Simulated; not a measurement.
BN: several calculations on one system

**1. Vibrations**

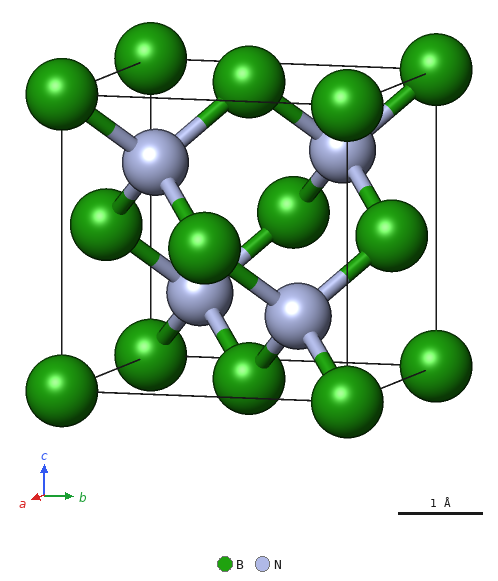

Lattice vibrations of a crystal of BN relaxed at 9 GPa, space group F-43m (No. 216), at the zone centre. Style: ball-and-stick. Shown: the conventional cell (4 times the calculation's cell), slightly off an axis. Lengths and directions refer to the drawn axes.

Theory: DFT PBE, scalar-relativistic, plane waves, PAW. (plane-wave cutoff 420 eV; k-point mesh 12 × 12 × 12; occupations fixed; target pressure 9 GPa; no spin polarisation)

Frequencies are those without the non-analytic (LO–TO) term.

Give the spectrum at this point.

The calculation's cell holds 2 atoms, so there are 3 optical modes, in 1 level. The optical modes span T₂. No level is unstable.

```csv
level,symmetry,frequency (cm⁻¹),activity
1,T₂,1056,infrared- and Raman-active
```

The displacement patterns (one member of each degenerate set):

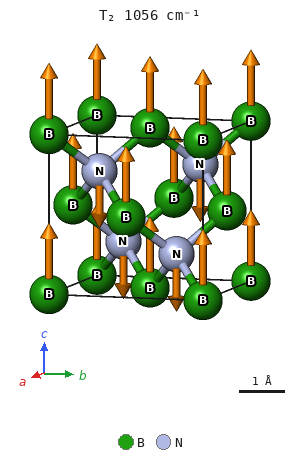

**2. Vibrations**

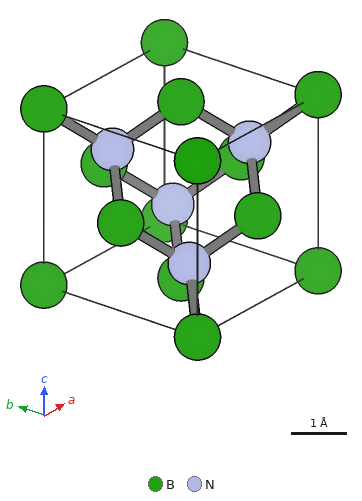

Phonons of a crystal of BN relaxed at 3 GPa, at the zone centre. A ball-and-stick model of the conventional cell (4 times the calculation's cell), seen from a free direction. Lengths and directions refer to the drawn axes.

All numbers below come from DFT PBEsol, scalar-relativistic, plane waves, PAW. Set-up: plane-wave cutoff 420 eV; k-point mesh 12 × 12 × 12; occupations fixed; target pressure 3 GPa; no spin polarisation.

Frequencies are those without the non-analytic (LO–TO) term.

Q: List the optical modes.

A: The calculation's cell holds 2 atoms, so there are 3 optical modes, in 1 level. The optical modes span T₂. No level is unstable.

| level | symmetry | frequency (cm⁻¹) | activity |
| --- | --- | --- | --- |
| 1 | T₂ | 1057 | infrared- and Raman-active |

The modes drawn as arrows (one member of each degenerate set):

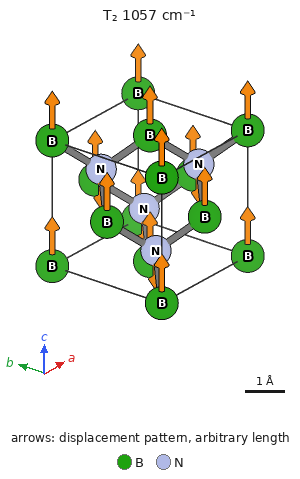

**3. One mode**

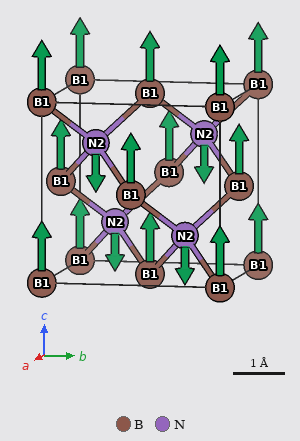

One vibrational mode of crystalline BN relaxed at 8 GPa at the zone centre. The green arrows are the displacements of the atoms (eigenvector over the root of the mass), of arbitrary overall length and sign. The picture is a ball-and-stick view of the conventional cell (4 times the calculation's cell), seen slightly off an axis. Lengths and directions refer to the drawn axes.

Level of theory: DFT PBEsol, scalar-relativistic, plane waves, PAW. Set-up: plane-wave cutoff 420 eV; k-point mesh 12 × 12 × 12; occupations fixed; target pressure 8 GPa; no spin polarisation.

Frequencies are those without the non-analytic (LO–TO) term.

Question: What mode is this, and where does it lie in the spectrum?

Answer: This is the T₂ mode (triply degenerate; one member of the set is drawn) at 1073 cm⁻¹, the only optical level, infrared- and Raman-active by symmetry. The B sublattice moves against the N sublattice, along c; the kinetic energy is shared as B 56 %, N 44 %. Its infrared intensity is 41 (D/Å)²/amu for the set. The value is the transverse one; the longitudinal partner lies at 1302 cm⁻¹.

**4. One mode**

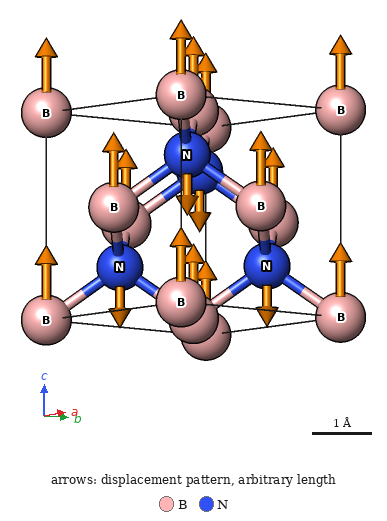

One vibrational mode of a crystal of BN at 0.98 times its rest volume at the zone centre. The orange arrows give the relative displacements of the atoms. Style: ball-and-stick. Shown: the conventional cell (4 times the calculation's cell), from a free direction. Lengths and directions refer to the drawn axes.

All numbers below come from DFT PBEsol, scalar-relativistic, plane waves, PAW.

Input file:
```yaml
crystal:
  lattice:
    - [0.0, 1.7907454638, 1.7907454638]
    - [1.7907454638, 0.0, 1.7907454638]
    - [1.7907454638, 1.7907454638, 0.0]
  atoms:
    - { symbol: B, position: [0.0, 0.0, 0.0] }
    - { symbol: "N", position: [0.75, 0.75, 0.75] }
basis:
  ecutwfc: 420
kpoints:
  mp_grid: { grid: [12, 12, 12] }
hamiltonian:
  xc: pbesol
scf:
  occupations: { method: fixed }
output:
  eigenvalues: true
phonons:
  method: dfpt
  dielectric: true
  rigid_motions: translations
  eigenvectors: true
```

Run as
```bash
dft run input.yaml --threads 1 --pin off --max-ram 3072MiB --backend cpu --events-out ev --progress --plain --runs-dir out
```

Frequencies are those without the non-analytic (LO–TO) term.

What mode is this, and where does it lie in the spectrum?

Answer. This is the T₂ mode (triply degenerate; one member of the set is drawn) at 1073 cm⁻¹, the only optical level, infrared- and Raman-active by symmetry. The B sublattice moves against the N sublattice, along c; the kinetic energy is shared as B 56 %, N 44 %. Its infrared intensity is 41 (D/Å)²/amu for the set. The value is the transverse one; the longitudinal partner lies at 1302 cm⁻¹.

**5. Softest mode**

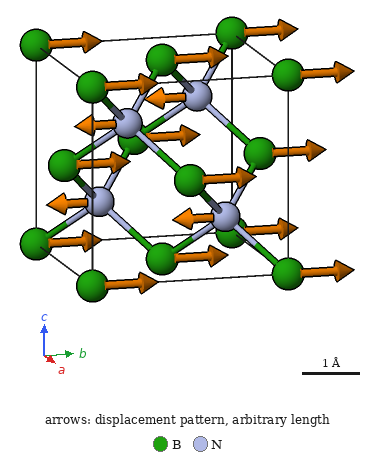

The lowest optical mode of a crystal of BN, space group F-43m (No. 216), at the zone centre. Displacements are drawn as orange arrows; their common scale and sign are arbitrary. A ball-and-stick model of the conventional cell (4 times the calculation's cell), seen slightly off an axis. Lengths and directions refer to the drawn axes.

Computed with DFT PBEsol, scalar-relativistic, plane waves, PAW. Settings: plane-wave cutoff 420 eV; k-point mesh 12 × 12 × 12; occupations fixed; no spin polarisation.

Frequencies are those without the non-analytic (LO–TO) term.

> Is the structure stable against all modes at this point?

Yes: this softest mode has a real frequency, and so have all others here. That speaks for this wave vector alone: the rest of the zone wasn't checked in this run. This is the T₂ mode (triply degenerate; one member of the set is drawn) at 1047 cm⁻¹, the only optical level, infrared- and Raman-active by symmetry. The B sublattice moves against the N sublattice, along b; the kinetic energy is shared as B 56 %, N 44 %. Its infrared intensity is 41 (D/Å)²/amu for the set. The value is the transverse one; the longitudinal partner lies at 1278 cm⁻¹.

**6. Softest mode**

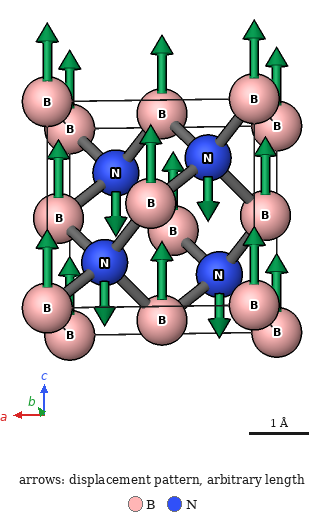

The lowest optical mode of a crystal of BN relaxed at 15 GPa, space group F-43m (No. 216), at the zone centre. The green arrows give the relative displacements of the atoms. A ball-and-stick model of the conventional cell (4 times the calculation's cell), seen from a free direction. Lengths and directions refer to the drawn axes.

Theory: DFT PBEsol, scalar-relativistic, plane waves, PAW.

Input
```yaml
crystal:
  lattice:
    - [0.0, 1.7811056316, 1.7811056316]
    - [1.7811056316, 0.0, 1.7811056316]
    - [1.7811056316, 1.7811056316, 0.0]
  atoms:
    - { symbol: B, position: [0.0, 0.0, 0.0] }
    - { symbol: "N", position: [0.75, 0.75, 0.75] }
basis:
  ecutwfc: 420
kpoints:
  mp_grid: { grid: [12, 12, 12] }
hamiltonian:
  xc: pbesol
scf:
  occupations: { method: fixed }
output:
  eigenvalues: true
phonons:
  method: dfpt
  dielectric: true
  rigid_motions: translations
  eigenvectors: true
```

Command:
```bash
dft run input.yaml --threads 1 --pin off --max-ram 3072MiB --backend cpu --events-out ev --progress --plain --runs-dir out
```

Frequencies are those without the non-analytic (LO–TO) term.

Is this crystal at a minimum with respect to the drawn distortion?

Yes: this softest mode has a real frequency, and so have all others here. That speaks for this wave vector alone: the rest of the zone wasn't checked in this run. This is the T₂ mode (triply degenerate; one member of the set is drawn) at 1094 cm⁻¹, the only optical level, infrared- and Raman-active by symmetry. The B sublattice moves against the N sublattice, along c; the kinetic energy is shared as B 56 %, N 44 %. Its infrared intensity is 40 (D/Å)²/amu for the set. The value is the transverse one; the longitudinal partner lies at 1323 cm⁻¹.

Wall time of the runs: PBE phonon run, 4.8 s; PBEsol phonon run (5 runs), 7 s to 1.7 min each. They ran on one thread of various AMD EPYC, Arm Neoverse and Intel Xeon processors. The times give a sense of scale, and aren't a controlled comparison. The hosts were shared, and the program was a development build.
